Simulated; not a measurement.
**Two runs on TiO2**

System: TiO2 (C2/m, 12 atoms in the cell).
Method of run 1: Kohn-Sham DFT of a periodic cell, r2SCAN with D4, built-in PAW, no spin polarisation.

The structure derives from a Materials Project entry. Text and figures count atoms from 1; the logs count them from 0 in places.

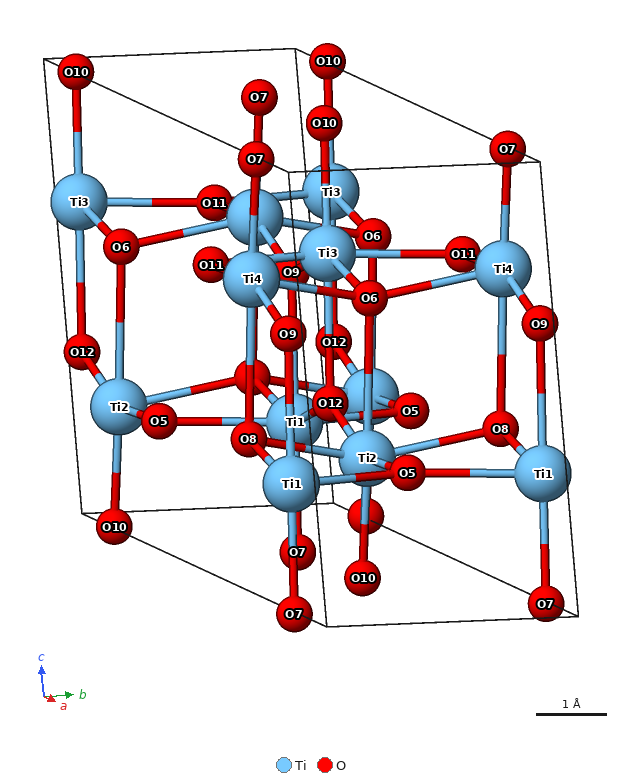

Figure 1. The input geometry (ball-and-stick view of the cell 2 times as large as that of the calculation, set on its symmetry axes, seen slightly off an axis; atoms are numbered from 1 in the order of the input).

## Input, run 1
```yaml
crystal:
  lattice:
    - [6.1943305476, -1.8959421648, 0.0]
    - [6.1943305476, 1.8959421648, 0.0]
    - [-1.9410968515, 0.0, 6.3708817807]
  atoms:
    - { symbol: Ti, position: [0.900071, 0.900071, 0.289602] }
    - { symbol: Ti, position: [0.195286, 0.195286, 0.283762] }
    - { symbol: Ti, position: [0.099929, 0.099929, 0.710398] }
    - { symbol: Ti, position: [0.804714, 0.804714, 0.716238] }
    - { symbol: O, position: [0.361931, 0.361931, 0.293397] }
    - { symbol: O, position: [0.2634885, 0.2634885, 0.6525] }
    - { symbol: O, position: [0.8671885, 0.8671885, 0.995291] }
    - { symbol: O, position: [0.7365115, 0.7365115, 0.3475] }
    - { symbol: O, position: [0.9416475, 0.9416475, 0.630021] }
    - { symbol: O, position: [0.1328115, 0.1328115, 0.004709] }
    - { symbol: O, position: [0.638069, 0.638069, 0.706603] }
    - { symbol: O, position: [0.0583525, 0.0583525, 0.369979] }
hamiltonian:
  xc: r2scan
  pseudopotentials: { kind: paw }
  dispersion: d4
kpoints:
  mp_grid: { grid: [8, 8, 4] }
scf:
  occupations: { method: fermi_dirac, width: 0.05 }
output:
  forces: true
  stress: true
  eigenvalues: true
```

Launched with:
```bash
dft run input.yaml --threads 2 --pin off --max-ram 5120MiB --backend cpu --events-out ev --progress --plain --runs-dir out
```

Hardware: 2 threads of Arm Neoverse V1, 24 GiB of memory available, shared host.

## Output, shortened to warnings, some set-up lines, iterations and results (run 1)
```
Basis set: ecut = 500 eV, 3791 PW (Γ), exchange–correlation on 192×192×200 points (64 copies of the dense FFT grid, shifted against one another)
Symmetry: 4 space group operations
k-points: 78 of 256
Initial density: superposition of atomic densities (neutral atoms: chi_scale 0, normalization atom), corrected by the library's trained network
[...]
SCF iter   1: F=—  HF=-14585.884870 eV  |F-HF|=—  |Δ(HF+E_count)|=         —  Δρ=2.42e-2  dr2=1.03e0  dr2_τ=7.00e-1  ethr=1.77e-3  ⟨swp⟩=5.0  Hψ=17870  notcnv=0
SCF iter   2: F=—  HF=-14585.944860 eV  |F-HF|=—  |Δ(HF+E_count)|=   6.00e-2  Δρ=1.32e-2  dr2=1.55e-1  dr2_τ=6.32e-2  ethr=1.08e-3  ⟨swp⟩=3.1  Hψ=9648  notcnv=0  defer=419
SCF iter   3: F=—  HF=-14585.923682 eV  |F-HF|=—  |Δ(HF+E_count)|=   2.12e-2  Δρ=3.89e-3  dr2=1.39e-2  dr2_τ=1.24e-3  ethr=1.61e-4  ⟨swp⟩=2.0  Hψ=6812  notcnv=0  defer=341
SCF iter   4: F=—  HF=-14585.923614 eV  |F-HF|=—  |Δ(HF+E_count)|=   6.77e-5  Δρ=1.43e-3  dr2=2.23e-3  dr2_τ=4.10e-4  ethr=1.44e-5  ⟨swp⟩=2.0  Hψ=6650  notcnv=0  defer=341
SCF iter   5: F=—  HF=-14585.923693 eV  |F-HF|=—  |Δ(HF+E_count)|=   7.90e-5  Δρ=4.48e-4  dr2=2.38e-4  dr2_τ=4.70e-5  ethr=2.32e-6  ⟨swp⟩=2.0  Hψ=6293  notcnv=0  defer=341
SCF iter   6: F=—  HF=-14585.923726 eV  |F-HF|=—  |Δ(HF+E_count)|=   3.26e-5  Δρ=1.61e-4  dr2=5.16e-5  dr2_τ=3.43e-6  ethr=2.48e-7  ⟨swp⟩=2.0  Hψ=6133  notcnv=0  defer=341
SCF iter   7: F=—  HF=-14585.923879 eV  |F-HF|=—  |Δ(HF+E_count)|=   1.53e-4  Δρ=7.70e-5  dr2=9.81e-6  dr2_τ=1.03e-6  ethr=5.37e-8  ⟨swp⟩=2.0  Hψ=6368  notcnv=0  defer=341
SCF iter   8: F=—  HF=-14585.923879 eV  |F-HF|=—  |Δ(HF+E_count)|=   8.94e-8  Δρ=3.35e-5  dr2=2.01e-6  dr2_τ=9.37e-8  ethr=1.02e-8  ⟨swp⟩=2.0  Hψ=6723  notcnv=0  defer=341
SCF iter   9: F=—  HF=-14585.923879 eV  |F-HF|=—  |Δ(HF+E_count)|=   1.24e-7  Δρ=7.39e-6  dr2=1.34e-7  dr2_τ=9.09e-9  ethr=2.10e-9  ⟨swp⟩=2.0  Hψ=6043  notcnv=0  defer=341
SCF iter  10: F=-14585.923879 eV  HF=-14585.923879 eV  |F-HF|=2.35e-8  |Δ(HF+E_count)|=   1.88e-8  Δρ=5.03e-6  dr2=4.04e-8  dr2_τ=4.66e-9  ethr=1.04e-10  ⟨swp⟩=11.6  Hψ=18222 …
SCF 1 converged in 10 iterations: F = -14585.923879 eV  dr2 = 4.04e-8
SCF converged after 10 iterations
Free energy (F): -14585.923879 eV
Harris-Foulkes:  -14585.923879 eV  (|F-HF|=2.35e-8)
Internal energy: -14585.923879 eV  (E = F + TS)
E sigma→0 (E₀):  -14585.923879 eV
Fermi energy:    7.120490 eV
--- Per-component energies (eV) ---
  E_band       = -1122.822674
  E_kinetic    = 2488.714799
  E_local      = -8012.892299  (includes V_loc(G=0)·N_el)
  E_nonlocal   = 384.607008
  E_hartree    = 3150.432478
  E_xc         = -961.171874
  E_vxc        = -1381.247428  (∫ρ·V_xc dr)
  E_paw        = -5493.785304  (= ΣΔE_a)
  E_vpaw       = -995.023706  (= ΣTr[D̂ρ^β])
  E_aug_tail   = 0.008629  (compensation charges beyond the density's cutoff)
  E_vtau       = 92.145155  (kinetic-family band-sum trace: ∫τ·v_τ [+ j·A + Jᵃ·Aᵃ] dr)
  E_ewald      = -6139.741106
  E_disp       = -0.826855  (pairwise vdW)
  E_core_change = -1.269356  (= ΣΔE_core)
  E_smearing   = -0.000000  (= −TS)
  E_closure    = -0.000000  (closes the sum)
  Σ components = -14585.923879   (vs F -14585.923879, Δ=0.00e0)
--- Forces (eV/Å), atoms counted from 1 ---
  atom   1  Ti     0.11843358     0.00000000    -0.17291267
  atom   2  Ti    -0.06364387     0.00000000    -0.40784552
  atom   3  Ti    -0.11843358    -0.00000000     0.17291267
  atom   4  Ti     0.06364387    -0.00000000     0.40784552
  atom   5  O     -0.20629304    -0.00000000     0.00731235
  atom   6  O     -0.13109662    -0.00000000     0.04739921
  atom   7  O     -0.20838533     0.00000000    -0.18691796
  atom   8  O      0.13109662     0.00000000    -0.04739921
  atom   9  O      0.10911706     0.00000000    -0.02393691
  atom  10  O      0.20838533    -0.00000000     0.18691796
  atom  11  O      0.20629304     0.00000000    -0.00731235
  atom  12  O     -0.10911706    -0.00000000     0.02393691
  max |Σ_I F_I| component: 2.78e-17 eV/Å
--- Stress (GPa, compression-positive) ---
      -10.227727       0.000000      -0.178467
        0.000000      -9.895370       0.000000
       -0.178469       0.000000     -10.944876
  P = ⅓ Tr σ = -10.3560 GPa (-103.560 kbar)
```

For run 2 the input was changed thus:
```diff
-    - [6.1943305476, -1.8959421648, 0.0]
-    - [6.1943305476, 1.8959421648, 0.0]
-    - [-1.9410968515, 0.0, 6.3708817807]
+    - [6.1535771931, -1.8834685, 0.0]
+    - [6.1535771931, 1.8834685, 0.0]
+    - [-1.9283261078, 0.0, 6.3289668713]
```

What does this change do to the results?

With the same functional and potentials, run 2 lies 13.1 meV per atom lower. The gap on the mesh goes from 3.04 to 3.11 eV. The pressure goes from −10.36 to −6.78 GPa. The largest force goes from 0.413 to 0.281 eV/Å. The volume per atom goes from 12.47 to 12.23 Å³. The cell is scaled evenly with the atoms at fixed fractional positions, so −ΔP/Δ ln V estimates the bulk modulus midway between the two volumes: about 180 GPa. The SCF takes 9 iterations against 10. The plane waves at Γ go from 3791 to 3713.

## Output, shortened to warnings, some set-up lines, iterations and results (run 2)
```
Basis set: ecut = 500 eV, 3713 PW (Γ), exchange–correlation on 192×192×200 points (64 copies of the dense FFT grid, shifted against one another)
Symmetry: 4 space group operations
k-points: 78 of 256
Initial density: superposition of atomic densities (neutral atoms: chi_scale 0, normalization atom), corrected by the library's trained network
[...]
SCF iter   1: F=—  HF=-14586.026139 eV  |F-HF|=—  |Δ(HF+E_count)|=         —  Δρ=2.40e-2  dr2=9.87e-1  dr2_τ=7.25e-1  ethr=1.77e-3  ⟨swp⟩=5.0  Hψ=17862  notcnv=0  defer=2
SCF iter   2: F=—  HF=-14586.098683 eV  |F-HF|=—  |Δ(HF+E_count)|=   7.25e-2  Δρ=1.25e-2  dr2=1.31e-1  dr2_τ=5.79e-2  ethr=1.03e-3  ⟨swp⟩=3.0  Hψ=9645  notcnv=0  defer=419
SCF iter   3: F=—  HF=-14586.080963 eV  |F-HF|=—  |Δ(HF+E_count)|=   1.77e-2  Δρ=3.86e-3  dr2=1.28e-2  dr2_τ=1.21e-3  ethr=1.36e-4  ⟨swp⟩=2.0  Hψ=6819  notcnv=0  defer=341
SCF iter   4: F=—  HF=-14586.081068 eV  |F-HF|=—  |Δ(HF+E_count)|=   1.05e-4  Δρ=1.37e-3  dr2=1.93e-3  dr2_τ=3.65e-4  ethr=1.34e-5  ⟨swp⟩=2.0  Hψ=6628  notcnv=0  defer=341
SCF iter   5: F=—  HF=-14586.081165 eV  |F-HF|=—  |Δ(HF+E_count)|=   9.72e-5  Δρ=4.23e-4  dr2=2.13e-4  dr2_τ=4.23e-5  ethr=2.01e-6  ⟨swp⟩=2.0  Hψ=6294  notcnv=0  defer=341
SCF iter   6: F=—  HF=-14586.081192 eV  |F-HF|=—  |Δ(HF+E_count)|=   2.66e-5  Δρ=1.44e-4  dr2=4.02e-5  dr2_τ=2.76e-6  ethr=2.21e-7  ⟨swp⟩=2.0  Hψ=6133  notcnv=0  defer=341
SCF iter   7: F=—  HF=-14586.081348 eV  |F-HF|=—  |Δ(HF+E_count)|=   1.56e-4  Δρ=7.21e-5  dr2=8.08e-6  dr2_τ=8.93e-7  ethr=4.18e-8  ⟨swp⟩=2.0  Hψ=6429  notcnv=0  defer=341
SCF iter   8: F=—  HF=-14586.081348 eV  |F-HF|=—  |Δ(HF+E_count)|=   5.94e-9  Δρ=2.96e-5  dr2=1.49e-6  dr2_τ=7.62e-8  ethr=8.42e-9  ⟨swp⟩=2.0  Hψ=6725  notcnv=0  defer=341
SCF iter   9: F=-14586.081348 eV  HF=-14586.081348 eV  |F-HF|=2.64e-8  |Δ(HF+E_count)|=   1.27e-7  Δρ=6.28e-6  dr2=9.35e-8  dr2_τ=6.39e-9  ethr=1.04e-10  ⟨swp⟩=9.9  Hψ=20793  …
SCF 1 converged in 9 iterations: F = -14586.081348 eV  dr2 = 9.35e-8
SCF converged after 9 iterations
Free energy (F): -14586.081348 eV
Harris-Foulkes:  -14586.081348 eV  (|F-HF|=2.64e-8)
Internal energy: -14586.081348 eV  (E = F + TS)
E sigma→0 (E₀):  -14586.081348 eV
Fermi energy:    7.389882 eV
--- Per-component energies (eV) ---
  E_band       = -1099.750202
  E_kinetic    = 2494.665337
  E_local      = -7959.688609  (includes V_loc(G=0)·N_el)
  E_nonlocal   = 384.980562
  E_hartree    = 3133.892459
  E_xc         = -962.590284
  E_vxc        = -1383.158200  (∫ρ·V_xc dr)
  E_paw        = -5494.829828  (= ΣΔE_a)
  E_vpaw       = -996.447179  (= ΣTr[D̂ρ^β])
  E_aug_tail   = 0.008512  (compensation charges beyond the density's cutoff)
  E_vtau       = 92.098730  (kinetic-family band-sum trace: ∫τ·v_τ [+ j·A + Jᵃ·Aᵃ] dr)
  E_ewald      = -6180.402828
  E_disp       = -0.847313  (pairwise vdW)
  E_core_change = -1.269356  (= ΣΔE_core)
  E_smearing   = -0.000000  (= −TS)
  E_closure    = -0.000000  (closes the sum)
  Σ components = -14586.081348   (vs F -14586.081348, Δ=0.00e0)
--- Forces (eV/Å), atoms counted from 1 ---
  atom   1  Ti     0.06332402    -0.00000000    -0.11872723
  atom   2  Ti    -0.05926456    -0.00000000    -0.27430469
  atom   3  Ti    -0.06332402     0.00000000     0.11872723
  atom   4  Ti     0.05926456     0.00000000     0.27430469
  atom   5  O     -0.13360823     0.00000000     0.01181651
  atom   6  O     -0.08005415     0.00000000     0.02581516
  atom   7  O     -0.13926903    -0.00000000    -0.10762444
  atom   8  O      0.08005415     0.00000000    -0.02581516
  atom   9  O      0.05359751     0.00000000    -0.03366731
  atom  10  O      0.13926903     0.00000000     0.10762444
  atom  11  O      0.13360823    -0.00000000    -0.01181651
  atom  12  O     -0.05359751     0.00000000     0.03366731
  max |Σ_I F_I| component: 4.16e-17 eV/Å
--- Stress (GPa, compression-positive) ---
       -6.684525       0.000000      -0.096612
        0.000000      -6.461483      -0.000000
       -0.096613      -0.000000      -7.192847
  P = ⅓ Tr σ = -6.7796 GPa (-67.796 kbar)
```

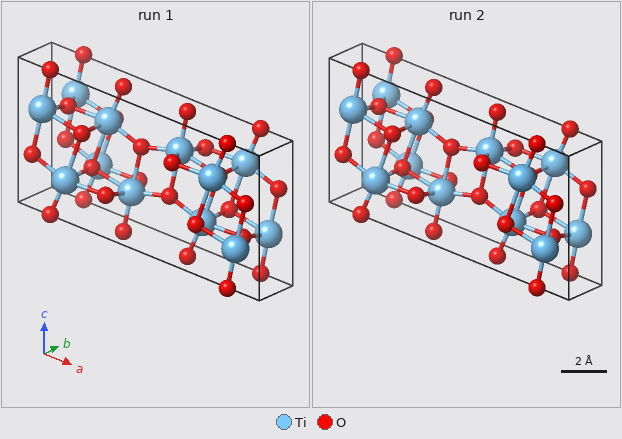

Figure 2. The two input geometries at one scale (ball-and-stick view of the cell 2 times as large as that of the calculation, set on its symmetry axes, seen slightly off an axis). No atom moves by more than 0.005 Å relative to the cell. The drawn cell changes as follows: a 12.389 → 12.307 Å (−0.7 %), b 3.792 → 3.767 Å (−0.7 %), c 6.660 → 6.616 Å (−0.7 %); the volume changes by −2.0 %. Among the contacts that change: O–Ti 2.353 → 2.337 Å, O–Ti 2.174 → 2.159 Å, O–Ti 2.047 → 2.033 Å, O–Ti 1.977 → 1.964 Å.

## The two runs side by side

```tsv
quantity	run 1	run 2
outcome	converged	converged
free energy per atom (eV)	−1215.4937	−1215.5068
gap on the mesh (eV)	3.04	3.11
pressure (GPa)	−10.36	−6.78
volume per atom (Å³)	12.47	12.23
largest force (eV/Å)	0.413	0.281
SCF iterations	10	9
irreducible k-points	78	78
plane waves at Γ	3791	3713
wall time (shared host)	51 s	51 s
```

For run 1: The cell is under a tension of 10.4 GPa at this level, so it is not at its volume of zero pressure. For run 2: The cell is under a tension of 6.8 GPa at this level, so it is not at its volume of zero pressure.
